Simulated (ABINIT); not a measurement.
**Single-point calculation, with input and output: HfS2**

The run: single-point calculation of HfS2 (P-3m1, 3 atoms in the cell). Method and program: Kohn-Sham DFT of a periodic cell, PBE, JTH PAW PBE v2.0, no spin polarisation (ABINIT 10.8.3).

The structure derives from a Materials Project entry.

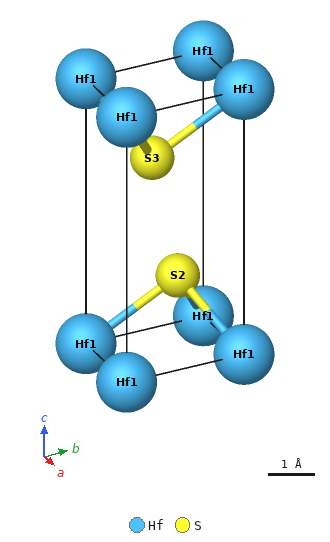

Fig. 1: The structure (ball-and-stick view of the cell of the calculation, seen slightly off an axis; atoms are numbered from 1 in the order of the input). Near neighbours in the crystal (not all of them lie inside the picture): Hf has 6 S at 2.54 Å; S has 3 Hf at 2.54 Å.

Input
```
pp_dirpath "./"
pseudos "Hf.GGA_PBE-JTH.xml, S.GGA_PBE-JTH.xml"

acell 6.8779684858 6.8779684858 11.4433545989
rprim
     1.0000000000     0.0000000000     0.0000000000
    -0.5000000000     0.8660254038     0.0000000000
     0.0000000000     0.0000000000     1.0000000000
ntypat 2
znucl 72 16
natom 3
typat 1 2 2
xred
     0.0000000000     0.0000000000     0.0000000000
     0.3333333333     0.6666666667     0.2360479500
     0.6666666667     0.3333333333     0.7639520500

ecut 20.0
pawecutdg 40.0

kptopt 1
ngkpt 3 3 2
nshiftk 1
shiftk 0.0 0.0 0.0

ixc 11

nband 16
occopt 3
tsmear 0.00183747

nstep 100
tolvrs 1.0e-9

iomode 3
prtwf 0
prtden 0
prteig 0
prtebands 0
enunit 1
```

Launched with:
```bash
abinit run.abi > log 2>&1
```

Output
```
.Version 10.8.3 of ABINIT
 Symmetries : space group P-3 m 1 (#164); Bravais hP (primitive hexag.)
================================================================================
 Values of the parameters that define the memory need of the present run
     intxc =       0    ionmov =       0      iscf =      17    lmnmax =      18
     lnmax =       6     mgfft =      48  mpssoang =       3    mqgrid =    3258
     natom =       3  nloc_mem =       2    nspden =       1   nspinor =       1
    nsppol =       1      nsym =      12    n1xccc =       1    ntypat =       2
    occopt =       3   xclevel =       2
       mpw =        2016          nfft =       43200          nkpt =           6
 PAW method is used; the additional fine FFT grid is defined by:
   mgfftf=        72    nfftf =    115200
================================================================================
================================================================================

--------------------------------------------------------------------------------
------------- Echo of variables that govern the present computation ------------
--------------------------------------------------------------------------------
 -outvars: echo values of preprocessed input variables --------
            acell      6.8779684858E+00  6.8779684858E+00  1.1443354599E+01 Bohr
              amu      1.78490000E+02  3.20660000E+01
             ecut      2.00000000E+01 Hartree
           enunit           1
              ixc          11
         kptrlatt        3    0    0      0    3    0      0    0    2
          kptrlen      2.06339055E+01
            natom           3
            nband          16
            ngfft          30      30      48
          ngfftdg          40      40      72
             nkpt           6
            nstep         100
             nsym          12
           ntypat           2
           occopt           3
        pawecutdg      4.00000000E+01 Hartree
         pawxcdev           0
           prtden           0
        prtebands           0
           prteig           0
            prtwf           0
            rprim      1.0000000000E+00  0.0000000000E+00  0.0000000000E+00
                      -5.0000000000E-01  8.6602540380E-01  0.0000000000E+00
                       0.0000000000E+00  0.0000000000E+00  1.0000000000E+00
          spgroup         164
           tolvrs      1.00000000E-09
           tsmear      1.83747000E-03 Hartree
            typat      1  2  2
           useylm           1
           xangst      0.0000000000E+00  0.0000000000E+00  0.0000000000E+00
                       1.0173469168E-16  2.1013610927E+00  1.4294031062E+00
                       1.8198320888E+00  1.0506805463E+00  4.6261593597E+00
            xcart      0.0000000000E+00  0.0000000000E+00  0.0000000000E+00
                       1.9225070478E-16  3.9709969568E+00  2.7011803942E+00
                       3.4389842429E+00  1.9854984784E+00  8.7421742047E+00
             xred      0.0000000000E+00  0.0000000000E+00  0.0000000000E+00
                       3.3333333333E-01  6.6666666667E-01  2.3604795000E-01
                       6.6666666667E-01  3.3333333333E-01  7.6395205000E-01
            znucl       72.00000   16.00000

================================================================================

 chkinp: Checking input parameters for consistency.

================================================================================
== DATASET  1 ==================================================================

--- !DatasetInfo
iteration_state: {dtset: 1, }
dimensions: {natom: 3, nkpt: 6, mband: 16, nsppol: 1, nspinor: 1, nspden: 1, mpw: 2016, }
cutoff_energies: {ecut:  20.0, pawecutdg:  40.0, }
electrons: {nelect:   2.40000000E+01, charge:   0.00000000E+00, occopt:   3.00000000E+00, tsmear:   1.83747000E-03, }
meta: {optdriver: 0, ionmov: 0, optcell: 0, iscf: 17, paral_kgb: 0, }
...

 Exchange-correlation functional for the present dataset will be:
  GGA: Perdew-Burke-Ernzerhof functional - ixc=11
  J.P.Perdew, K.Burke, M.Ernzerhof, PRL 77, 3865 (1996)

 Real(R)+Recip(G) space primitive vectors, cartesian coordinates (Bohr,Bohr^-1):
 R(1)=  6.8779685  0.0000000  0.0000000  G(1)=  0.1453918  0.0839420  0.0000000
 R(2)= -3.4389842  5.9564954  0.0000000  G(2)=  0.0000000  0.1678840  0.0000000
 R(3)=  0.0000000  0.0000000 11.4433546  G(3)=  0.0000000  0.0000000  0.0873870
 Unit cell volume ucvol=  4.6881808E+02 bohr^3
 Angles (23,13,12)=  9.00000000E+01  9.00000000E+01  1.20000000E+02 degrees

 Coarse grid specifications (used for wave-functions):

 getcut: wavevector=  0.0000  0.0000  0.0000  ngfft=  30  30  48
         ecut(hartree)=     20.000   => boxcut(ratio)=   2.08357

 Fine grid specifications (used for densities):

 getcut: wavevector=  0.0000  0.0000  0.0000  ngfft=  40  40  72
         ecut(hartree)=     40.000   => boxcut(ratio)=   2.04270

--- Pseudopotential description ------------------------------------------------
- pspini: atom type   1  psp file is ./Hf.GGA_PBE-JTH.xml
 Pseudopotential format is: paw10
 basis_size (lnmax)=  6 (lmn_size= 18), orbitals=   0   0   1   1   2   2
 Spheres core radius: rc_sph= 2.41119446
 Shapefunction is SIN type: shapef(r)=[sin(pi*r/rshp)/(pi*r/rshp)]**2
 Radius for shape functions =  2.41119446
 Compensation charge density is not taken into account in XC energy/potential

- pspini: atom type   2  psp file is ./S.GGA_PBE-JTH.xml
 Pseudopotential format is: paw10
 basis_size (lnmax)=  4 (lmn_size=  8), orbitals=   0   0   1   1
 Spheres core radius: rc_sph= 1.90380259
 Shapefunction is SIN type: shapef(r)=[sin(pi*r/rshp)/(pi*r/rshp)]**2
 Radius for shape functions =  1.40128485
 Compensation charge density is not taken into account in XC energy/potential

   2.38316008E+03                                ecore*ucvol(ha*bohr**3)
--------------------------------------------------------------------------------

================================================================================

--- !BeginCycle
iteration_state: {dtset: 1, }
solver: {iscf: 17, nstep: 100, nline: 4, wfoptalg: 10, }
tolerances: {tolvrs: 1.00E-09, }
...

     iter   Etot(hartree)      deltaE(h)  residm     nres2
 ETOT  1  -70.164551967962    -7.016E+01 1.267E+00 4.578E+00
 ETOT  2  -70.856301372319    -6.917E-01 5.346E-02 1.492E+00
 ETOT  3  -70.849692163118     6.609E-03 3.309E-02 3.539E-01
 ETOT  4  -70.849723859812    -3.170E-05 3.486E-03 3.142E-02
 ETOT  5  -70.849927485862    -2.036E-04 3.442E-03 1.920E-03
 ETOT  6  -70.849935603294    -8.117E-06 5.716E-04 4.995E-04
 ETOT  7  -70.849941795687    -6.192E-06 5.528E-04 6.235E-05
 ETOT  8  -70.849942754169    -9.585E-07 9.010E-05 1.915E-05
 ETOT  9  -70.849943306393    -5.522E-07 1.086E-04 1.680E-06
 ETOT 10  -70.849943330766    -2.437E-08 2.425E-05 2.208E-07
 ETOT 11  -70.849943331039    -2.725E-10 4.502E-05 1.497E-08
 ETOT 12  -70.849943331460    -4.211E-10 1.824E-05 2.556E-09
 ETOT 13  -70.849943331463    -3.695E-12 3.443E-05 5.457E-10

 At SCF step   13       nres2   =  5.46E-10 < tolvrs=  1.00E-09 =>converged.

 Cartesian components of stress tensor (hartree/bohr^3)
  sigma(1 1)= -9.38428208E-05  sigma(3 2)=  0.00000000E+00
  sigma(2 2)= -9.38428212E-05  sigma(3 1)=  0.00000000E+00
  sigma(3 3)= -4.46253745E-05  sigma(2 1)=  0.00000000E+00

--- !ResultsGS
iteration_state: {dtset: 1, }
comment   : Summary of ground state results
lattice_vectors:
- [  6.8779685,   0.0000000,   0.0000000, ]
- [ -3.4389842,   5.9564954,   0.0000000, ]
- [  0.0000000,   0.0000000,  11.4433546, ]
lattice_lengths: [   6.87797,    6.87797,   11.44335, ]
lattice_angles: [ 90.000,  90.000, 120.000, ] # degrees, (23, 13, 12)
lattice_volume:   4.6881808E+02
convergence: {deltae: -3.695E-12, res2:  5.457E-10, residm:  3.443E-05, diffor: null, }
etotal    :  -7.08499433E+01
entropy   :   0.00000000E+00
fermie    :   6.74394244E-02
cartesian_stress_tensor: # hartree/bohr^3
- [ -9.38428208E-05,   0.00000000E+00,   0.00000000E+00, ]
- [  0.00000000E+00,  -9.38428212E-05,   0.00000000E+00, ]
- [  0.00000000E+00,   0.00000000E+00,  -4.46253745E-05, ]
pressure_GPa:   2.2783E+00
xred      :
- [  0.0000E+00,   0.0000E+00,   0.0000E+00, Hf]
- [  3.3333E-01,   6.6667E-01,   2.3605E-01,  S]
- [  6.6667E-01,   3.3333E-01,   7.6395E-01,  S]
cartesian_forces: # hartree/bohr
- [ -0.00000000E+00,  -0.00000000E+00,  -7.22801448E-20, ]
- [  1.56595380E-28,  -9.04103848E-29,   6.20667261E-04, ]
- [ -1.56595380E-28,   9.04103848E-29,  -6.20667261E-04, ]
force_length_stats: {min:   7.22801448E-20, max:   6.20667261E-04, mean:   4.13778174E-04, }
...

 Integrated electronic density in atomic spheres:
 ------------------------------------------------
 Atom  Sphere_radius  Integrated_density
    1        2.41119          9.38854270
    2        1.90380          3.62371050
    3        1.90380          3.62371050

================================================================================

 ----iterations are completed or convergence reached----

 Mean square residual over all n,k,spin=   70.849E-08; max=  34.434E-06
 reduced coordinates (array xred) for    3 atoms
       0.000000000000      0.000000000000      0.000000000000
       0.333333333333      0.666666666667      0.236047950000
       0.666666666667      0.333333333333      0.763952050000
 rms dE/dt=  3.3482E-03; max dE/dt=  7.1025E-03; dE/dt below (all hartree)
    1       0.000000000000      0.000000000000      0.000000000000
    2      -0.000000000000      0.000000000000     -0.007102515556
    3       0.000000000000     -0.000000000000      0.007102515556

 cartesian coordinates (angstrom) at end:
    1      0.00000000000000     0.00000000000000     0.00000000000000
    2      0.00000000000000     2.10136109269176     1.42940310617541
    3      1.81983208876259     1.05068054634588     4.62615935973634

 cartesian forces (hartree/bohr) at end:
    1     -0.00000000000000    -0.00000000000000    -0.00000000000000
    2      0.00000000000000    -0.00000000000000     0.00062066726102
    3     -0.00000000000000     0.00000000000000    -0.00062066726102
 frms,max,avg= 2.9258535E-04 6.2066726E-04   0.000E+00  0.000E+00  0.000E+00 h/b

 cartesian forces (eV/Angstrom) at end:
    1     -0.00000000000000    -0.00000000000000    -0.00000000000000
    2      0.00000000000000    -0.00000000000000     0.03191599379799
    3     -0.00000000000000     0.00000000000000    -0.03191599379799
 frms,max,avg= 1.5045344E-02 3.1915994E-02   0.000E+00  0.000E+00  0.000E+00 e/A
 length scales=  6.877968485800  6.877968485800 11.443354598900 bohr
              =  3.639664177525  3.639664177525  6.055562465912 angstroms
 Fermi (or HOMO) energy (eV) =   1.83512   Average Vxc (eV)=  -9.56442
 Eigenvalues (   eV  ) for nkpt=   6  k points:
 kpt#   1, nband= 16, wtk=  0.05556, kpt=  0.0000  0.0000  0.0000 (reduced coord)
 -60.92371  -29.58797  -29.43365  -29.43365  -11.78275  -10.12597   -3.34988   -1.55352
  -1.55352    1.13853    1.16964    1.16964    3.17959    3.17959    3.84289    6.71908
 prteigrs : prtvol=0 or 1, do not print more k-points.

--- !EnergyTerms
iteration_state     : {dtset: 1, }
comment             : Components of total free energy in Hartree
kinetic             :  1.41578403020841E+01
hartree             :  1.76008230726041E+01
xc                  : -1.64207606827624E+01
Ewald energy        : -4.65583702363264E+01
psp_core            :  5.08333655752353E+00
local_psp           : -2.90032072025291E+01
PAW spherical_terms : -1.57096060560880E+01
internal            : -7.08499442454941E+01
'-kT*entropy'       : -2.91607879871768E-08
total_energy        : -7.08499442746549E+01
total_energy_eV     : -1.92792519916387E+03
...

--- !EnergyTermsDC
iteration_state     : {dtset: 1, }
comment             : '"Double-counting" decomposition of free energy'
band_energy         : -1.30665329161771E+01
Ewald energy        : -4.65583702363264E+01
psp_core            :  5.08333655752353E+00
xc_dc               : -2.25078764876545E+01
PAW spherical_terms :  6.19949978033182E+00
internal            : -7.08499433023026E+01
'-kT*entropy'       : -2.91607879871768E-08
total_energy_dc     : -7.08499433314634E+01
total_energy_dc_eV  : -1.92792517349832E+03
...

--- !EnergyTermsWithPAWCore
iteration_state     : {dtset: 1, }
comment             : 'Components of total free energy, including PAW core contributions'
Total energy        : -1.58770459238411E+04
Total energy DC     : -1.58770459228979E+04
Total energy (eV)   : -4.32036429078818E+05
Total energy DC (eV): -4.32036429053152E+05
...

 Cartesian components of stress tensor (hartree/bohr^3)
  sigma(1 1)= -9.38428208E-05  sigma(3 2)=  0.00000000E+00
  sigma(2 2)= -9.38428212E-05  sigma(3 1)=  0.00000000E+00
  sigma(3 3)= -4.46253745E-05  sigma(2 1)=  0.00000000E+00

-Cartesian components of stress tensor (GPa)         [Pressure=  2.2783E+00 GPa]
- sigma(1 1)= -2.76095111E+00  sigma(3 2)=  0.00000000E+00
- sigma(2 2)= -2.76095112E+00  sigma(3 1)=  0.00000000E+00
- sigma(3 3)= -1.31292385E+00  sigma(2 1)=  0.00000000E+00

== END DATASET(S) ==============================================================
================================================================================

 -outvars: echo values of variables after computation  --------
            acell      6.8779684858E+00  6.8779684858E+00  1.1443354599E+01 Bohr
           etotal     -7.0849943331E+01
            fcart     -0.0000000000E+00 -0.0000000000E+00 -7.2280144832E-20
                       1.5659538009E-28 -9.0410384846E-29  6.2066726102E-04
                      -1.5659538009E-28  9.0410384846E-29 -6.2066726102E-04
            rprim      1.0000000000E+00  0.0000000000E+00  0.0000000000E+00
                      -5.0000000000E-01  8.6602540380E-01  0.0000000000E+00
                       0.0000000000E+00  0.0000000000E+00  1.0000000000E+00
           strten     -9.3842820841E-05 -9.3842821227E-05 -4.4625374523E-05
                       0.0000000000E+00  0.0000000000E+00  0.0000000000E+00
           xangst      0.0000000000E+00  0.0000000000E+00  0.0000000000E+00
                       1.0173469168E-16  2.1013610927E+00  1.4294031062E+00
                       1.8198320888E+00  1.0506805463E+00  4.6261593597E+00
             xred      0.0000000000E+00  0.0000000000E+00  0.0000000000E+00
                       3.3333333333E-01  6.6666666667E-01  2.3604795000E-01
                       6.6666666667E-01  3.3333333333E-01  7.6395205000E-01
 Calculation completed.
```

Key numbers

| quantity | value |
| --- | --- |
| outcome | converged |
| space group (tolerance 0.01 Å) | P-3m1 (164) |
| electrons treated | 24 |
| free energy | −1927.9252 eV |
| Fermi energy | 1.835 eV |
| gap on the k-point mesh | 1.37 eV |
| pressure | 2.28 GPa |
| largest force (length of the vector) | 0.032 eV/Å |
| hardware | 1 thread of Arm Neoverse V2, 24 GiB of memory available, shared host |
| wall time | 9.5 s |
| peak memory | 0.11 GiB |

Spin–orbit coupling is left out, which matters for Hf. The k-point mesh is coarse for a cell of this size, so the results may not be converged.
